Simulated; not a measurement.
# Run report: GdPd$_{3}$, single-point calculation (part 2 of 2)

The same run, continued: GdPd$_{3}$ (Pm-3m, 4 atoms in the cell); DFT, PBE+U, all-electron LAPW, scalar-relativistic, Ueff = 4 eV on Gd f, spin-polarised; 8×8×8 k-mesh, Fermi–Dirac smearing of 0.05 eV, collinear spins. The structure derives from an entry of the Crystallography Open Database. It belongs to a series of runs on one base structure; here: U = 4 eV on Gd f, LAPW.

Geometry of the input (Å; fractional positions):
```
4.0800  0.0000  0.0000
0.0000  4.0800  0.0000
0.0000  0.0000  4.0800
Gd 0.0000  0.0000  0.0000
Pd 0.0000  0.5000  0.5000
Pd 0.5000  0.0000  0.5000
Pd 0.5000  0.5000  0.0000
```

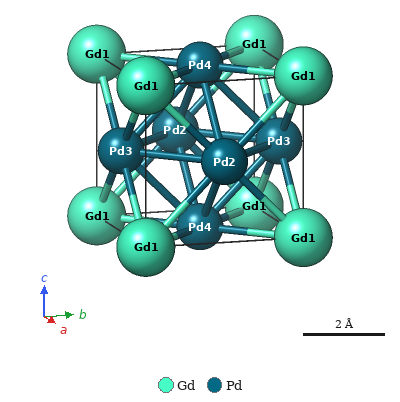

The structure (ball-and-stick view of the cell of the calculation, seen slightly off an axis; atoms are numbered from 1 in the order of the input). An atom can appear more than once, as a periodic image.

**Output, continued**
```
  k-point 1 ↑: bands = ["-303.2366", "-303.2366", "-303.2366", "-303.2272", "-303.2272", "-303.2272", "-303.1706", "-303.1706", "-303.1706", "-303.1706", "-303.1706", "-303.1706", "-303.1324", "-303.1324", "-303.1324", "-250.3620", "-250.3620", "-250.3620", "-121.8802", "-121.8802", "-121.8751", "-121.8751", "-121.8751", "-62.9534", "-62.9265", "-62.9256", "-28.7784", "-28.7784", "-28.7777", "-28.7206", "-28.7206", "-28.7198", "-28.5541", "-28.5512", "-28.5512", "-23.3882", "-0.8452", "-0.8210", "-0.8210", "14.8408", "14.9721", "14.9796", "14.9810", "14.9810", "14.9947", "15.0008", "15.0008", "16.1659", "16.1759", "16.5763", "16.6283", "16.6699", "16.6699", "18.5487", "18.7006", "18.7006", "19.8461", "19.9536", "20.3560", "20.6169", "20.6169", "20.9124", "23.3647", "24.4097", "24.5853", "24.5853", "25.3777", "26.9651", "27.2841", "27.2841", "30.9731", "32.2451", "32.2451", "32.8175", "34.0821"]
  k-point 2 ↑: bands = ["-303.2366", "-303.2366", "-303.2366", "-303.2272", "-303.2272", "-303.2272", "-303.1706", "-303.1706", "-303.1706", "-303.1706", "-303.1706", "-303.1706", "-303.1324", "-303.1324", "-303.1324", "-250.3620", "-250.3620", "-250.3620", "-121.8802", "-121.8802", "-121.8751", "-121.8751", "-121.8751", "-62.9507", "-62.9292", "-62.9257", "-28.7699", "-28.7699", "-28.7677", "-28.7236", "-28.7236", "-28.7203", "-28.5668", "-28.5565", "-28.5565", "-23.3836", "-0.9097", "-0.8279", "-0.8279", "14.9373", "14.9482", "14.9723", "14.9728", "14.9728", "14.9987", "14.9987", "15.4072", "16.5160", "16.5269", "16.8369", "16.8468", "17.0070", "17.0070", "18.3231", "18.8794", "18.8794", "19.6079", "19.9393", "19.9393", "19.9592", "20.1093", "20.9132", "21.7990", "23.9471", "23.9471", "24.1188", "25.5092", "26.8543", "28.1510", "28.1510", "29.9637", "32.6802", "32.7414", "32.7414", "33.9328"]
  k-point 34 ↓: bands = ["-303.2392", "-303.2392", "-303.2392", "-303.2323", "-303.2323", "-303.2323", "-303.1755", "-303.1755", "-303.1755", "-303.1755", "-303.1755", "-303.1755", "-303.1373", "-303.1373", "-303.1373", "-244.3362", "-244.3362", "-244.3362", "-115.9116", "-115.9116", "-115.9091", "-115.9091", "-115.9091", "-62.9559", "-62.9559", "-62.9559", "-28.8291", "-28.8291", "-28.8291", "-28.7483", "-28.6824", "-28.6824", "-28.6824", "-28.5367", "-28.5367", "-20.2867", "1.2755", "1.2755", "1.2755", "16.3289", "16.3289", "16.3289", "16.7448", "18.1170", "18.1170", "18.1170", "18.7902", "18.7902", "18.7902", "18.9688", "18.9688", "20.5659", "20.5659", "20.5659", "21.6279", "23.3640", "23.3640", "23.3640", "23.8340", "23.8340", "23.8340", "24.1967", "24.1967", "24.1967", "24.3538", "24.3538", "24.3538", "24.3968", "27.6592", "27.6592", "31.6095", "32.4647", "32.4647", "32.4647", "35.8461"]
Occupation matrices written to [file]
--- Löwdin populations: 4 sites ---
  site symbol       q [e]    m [muB]
     0     Gd     65.1031     7.1044
     1     Pd     45.3764    -0.0228
     2     Pd     45.3764    -0.0228
     3     Pd     45.3764    -0.0228
  spilling = 0.003800 (of n_electrons = 202.000000)
--- Occupation matrices: 4 shells (run DFT+U table (ortho-atomic); ε = 2.04e-4) ---
  Gd0 f_4F: site group Oh (m-3m)
  Gd0 f_4F up     Tr n = 6.9975  λ = 1.000 1.000 1.000 1.000 1.000 1.000 1.000  [7× z3 0.14 (T1u 0.43) T1u(0.43)]
  Gd0 f_4F dn     Tr n = 0.0593  λ = 0.006 0.006 0.006 0.009 0.011 0.011 0.011  [3× z3 0.33 (T1u 1.00) T1u(1.00) | xyz 1.00 (A2u 1.00) A2u(1.00) | 3× z(x2-y2) 0.33 (T2u 1.00) T2u(1.00)]
  Pd1 d_4D: site group D4h (4/mmm)
  Pd1 d_4D up     Tr n = 4.6853  λ = 0.927 0.932 0.932 0.938 0.956  [z2 0.75 (Eg 1.00) B1g(1.00) | 2× xz 0.50 (T2g 1.00) Eg(1.00) | yz 1.00 (T2g 1.00) B2g(1.00) | x2-y2 0.75 (Eg 1.00) A1g(1.00)]
  Pd1 d_4D dn     Tr n = 4.7089  λ = 0.932 0.938 0.938 0.943 0.958  [z2 0.75 (Eg 1.00) B1g(1.00) | 2× xz 0.50 (T2g 1.00) Eg(1.00) | yz 1.00 (T2g 1.00) B2g(1.00) | x2-y2 0.75 (Eg 1.00) A1g(1.00)]
  Pd2 d_4D: site group D4h (4/mmm)
  Pd2 d_4D up     Tr n = 4.6853  λ = 0.927 0.932 0.932 0.938 0.956  [z2 0.75 (Eg 1.00) B1g(1.00) | 2× yz 0.50 (T2g 1.00) Eg(1.00) | xz 1.00 (T2g 1.00) B2g(1.00) | x2-y2 0.75 (Eg 1.00) A1g(1.00)]
  Pd2 d_4D dn     Tr n = 4.7089  λ = 0.932 0.938 0.938 0.943 0.958  [z2 0.75 (Eg 1.00) B1g(1.00) | 2× yz 0.50 (T2g 1.00) Eg(1.00) | xz 1.00 (T2g 1.00) B2g(1.00) | x2-y2 0.75 (Eg 1.00) A1g(1.00)]
  Pd3 d_4D: site group D4h (4/mmm)
  Pd3 d_4D up     Tr n = 4.6853  λ = 0.927 0.932 0.932 0.938 0.956  [x2-y2 1.00 (Eg 1.00) B1g(1.00) | 2× xz 0.50 (T2g 1.00) Eg(1.00) | xy 1.00 (T2g 1.00) B2g(1.00) | z2 1.00 (Eg 1.00) A1g(1.00)]
  Pd3 d_4D dn     Tr n = 4.7089  λ = 0.932 0.938 0.938 0.943 0.958  [x2-y2 1.00 (Eg 1.00) B1g(1.00) | 2× xz 0.50 (T2g 1.00) Eg(1.00) | xy 1.00 (T2g 1.00) B2g(1.00) | z2 1.00 (Eg 1.00) A1g(1.00)]
  Tr n, λ and their labels are of the run-group-symmetrised matrices; stabiliser: 48 of 96 elements of G0×{1,Θ} (closed), max defect 4.2e-15 at τ = 4.3e-5
```

**File populations.tsv**
```
# site	symbol	l	j	q_up	q_dn
# orbitals = lowdin
# n_electrons = 202.000000
# spilling = 0.003800
# projection_atom_Gd: 1s2 2s2 2p6 3s2 3p6 3d10 4s2 4p6 4d10 4f7 5s2 5p6 5d1 6s2
# projection_atom_Pd: 1s2 2s2 2p6 3s2 3p6 3d10 4s2 4p6 4d10
0	Gd	0_1S	-	1.000000	1.000000
0	Gd	0_2S	-	0.999996	0.999996
0	Gd	0_3S	-	0.999953	0.999952
0	Gd	0_4S	-	0.999493	0.999496
0	Gd	0_5S	-	0.991270	0.992545
0	Gd	0_6S	-	0.667352	0.652075
0	Gd	1_2P	-	3.000000	3.000000
0	Gd	1_3P	-	2.999999	2.999999
0	Gd	1_4P	-	2.999974	2.999974
0	Gd	1_5P	-	2.995315	2.990018
0	Gd	2_3D	-	4.999998	4.999998
0	Gd	2_4D	-	4.999973	4.999974
0	Gd	2_5D	-	1.452939	1.306022
0	Gd	3_4F	-	6.997512	0.059316
1	Pd	0_1S	-	1.000000	1.000000
1	Pd	0_2S	-	0.999984	0.999982
1	Pd	0_3S	-	0.999742	0.999718
1	Pd	0_4S	-	0.996446	0.996106
1	Pd	1_2P	-	3.000000	3.000000
1	Pd	1_3P	-	2.999965	2.999962
1	Pd	1_4P	-	2.995377	2.994957
1	Pd	2_3D	-	4.999997	4.999997
1	Pd	2_4D	-	4.685268	4.708900
2	Pd	0_1S	-	1.000000	1.000000
2	Pd	0_2S	-	0.999984	0.999982
2	Pd	0_3S	-	0.999742	0.999718
2	Pd	0_4S	-	0.996446	0.996106
2	Pd	1_2P	-	3.000000	3.000000
2	Pd	1_3P	-	2.999965	2.999962
2	Pd	1_4P	-	2.995377	2.994957
2	Pd	2_3D	-	4.999997	4.999997
2	Pd	2_4D	-	4.685268	4.708900
3	Pd	0_1S	-	1.000000	1.000000
3	Pd	0_2S	-	0.999984	0.999982
3	Pd	0_3S	-	0.999742	0.999718
3	Pd	0_4S	-	0.996446	0.996106
3	Pd	1_2P	-	3.000000	3.000000
3	Pd	1_3P	-	2.999965	2.999962
3	Pd	1_4P	-	2.995377	2.994957
3	Pd	2_3D	-	4.999997	4.999997
3	Pd	2_4D	-	4.685268	4.708900
```

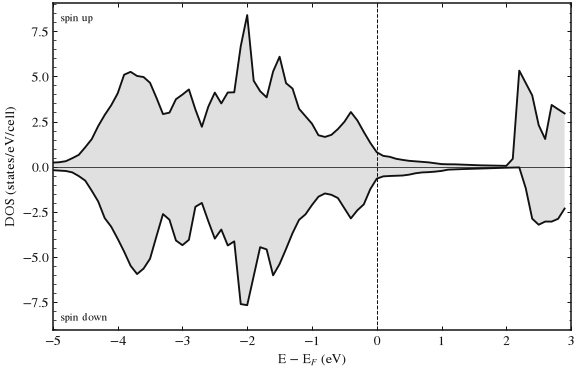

Density of states, with energies from the Fermi level. There are states at the Fermi level: a metal at this level of theory.

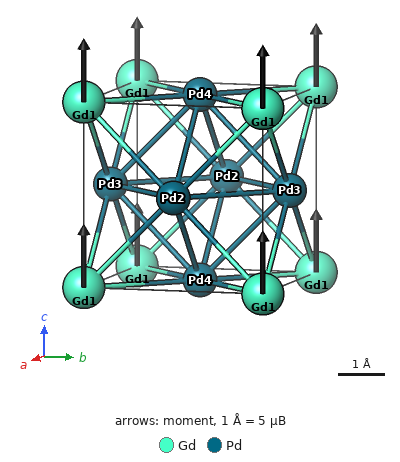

Magnetic moments of the sites as black arrows (ball-and-stick view of the cell of the calculation, seen slightly off an axis; atoms are numbered from 1 in the order of the input); small moments hardly show. The run is collinear, so the axis drawn is arbitrary. Site moments: Gd1 (7.04 μB). They are counted near the atoms and needn't add up to the moment of the cell.

**Key numbers**

```json
{"quantity": "outcome", "value": "converged"}
{"quantity": "space group (tolerance 0.01 Å)", "value": "Pm-3m (221)"}
{"quantity": "electrons in bands (core shells apart)", "value": "118"}
{"quantity": "free energy", "value": "−718616.4554 eV"}
{"quantity": "Fermi energy", "value": "20.897 eV"}
{"quantity": "net moment of the cell", "value": "7.02 μB"}
{"quantity": "integrated absolute moment", "value": "7.18 μB"}
{"quantity": "pressure", "value": "7.35 GPa"}
{"quantity": "electronic character", "value": "metal"}
{"quantity": "largest force (length of the vector)", "value": "under 0.001 eV/Å"}
{"quantity": "wall time", "value": "72 s (CPU time 2.4 min)"}
{"quantity": "peak memory", "value": "1 GiB"}
```

DFT+U on an f shell has many self-consistent states, and spin–orbit coupling is left out here. The cell is under a pressure of 7.3 GPa at this level, so it is not at its equilibrium volume.

Hardware: 2 threads of Arm Neoverse V2. The host was shared, and the program was a development build.
